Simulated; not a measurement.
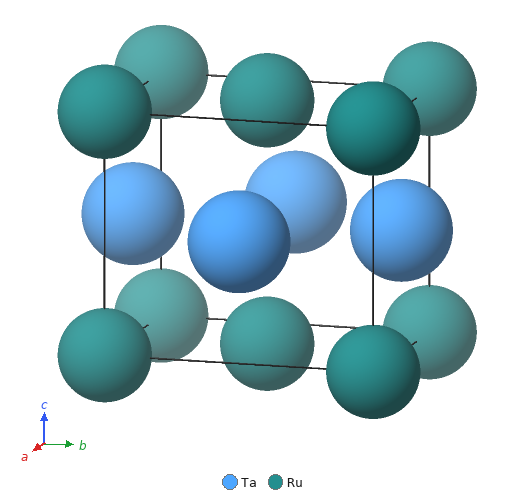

TaRu, space group Cmmm (No. 65), a = 3.308 Å, b = 4.683 Å, c = 4.162 Å, α = 90.00°, β = 90.00°, γ = 90.00°. Crystal structure, spheres-only style, seen slightly off an axis. The wireframe shows the conventional unit cell. This one geometry was run with four functionals. The cell is a structure listed in the Materials Project. It needn't be the stable form of this composition.

Alike in all runs: unnamed code; potentials built-in PAW; cutoff 420 eV; k mesh 6 × 6 × 4 on the run's cell of 2 atoms; occupations fermi-dirac, width 0.05 eV; no spin polarisation; no spin-orbit coupling. All runs are metallic.

```tsv
level	pressure (GPa)
HSE06	-7.3
LDA	?
PBE0	-7.1
PBEsol	-8.4
```

### What does LDA give?

Pressure -13.6 GPa. That is the lowest pressure of all.

### Order the levels by the equilibrium volume that these pressures point to, smallest first.

LDA (-13.6 GPa), PBEsol (-8.4 GPa), HSE06 (-7.3 GPa), PBE0 (-7.1 GPa). A higher pressure at one volume points to a larger equilibrium volume, as long as the bulk moduli are alike; rows a few tenths of a GPa apart can't be told apart.

Notes on single rows: HSE06 and PBE0: the k mesh is coarse (spacing up to 0.39 Å⁻¹), so the values aren't converged, least of all with exact exchange; HSE06, LDA, PBE0 and PBEsol: the k mesh is coarse (spacing up to 0.39 Å⁻¹), so the values aren't converged.

Caveat: rows whose functional differs from that of their potentials carry a shift in pressure and volume, which can reorder them; spin-orbit coupling is left out, which matters for Ta, if less for volumes and forces than for levels.

Time and hardware: 4 timed runs behind this (inputs of 2 atoms) took 2.2 to 24 s of wall time each, on 2 threads of Arm Neoverse V1. Launch command: `dft run input.yaml --threads 2 --pin off --max-ram 5632MiB --backend cpu --events-out ev --progress --plain --runs-dir out`. The hosts were shared, and the program was a development build.
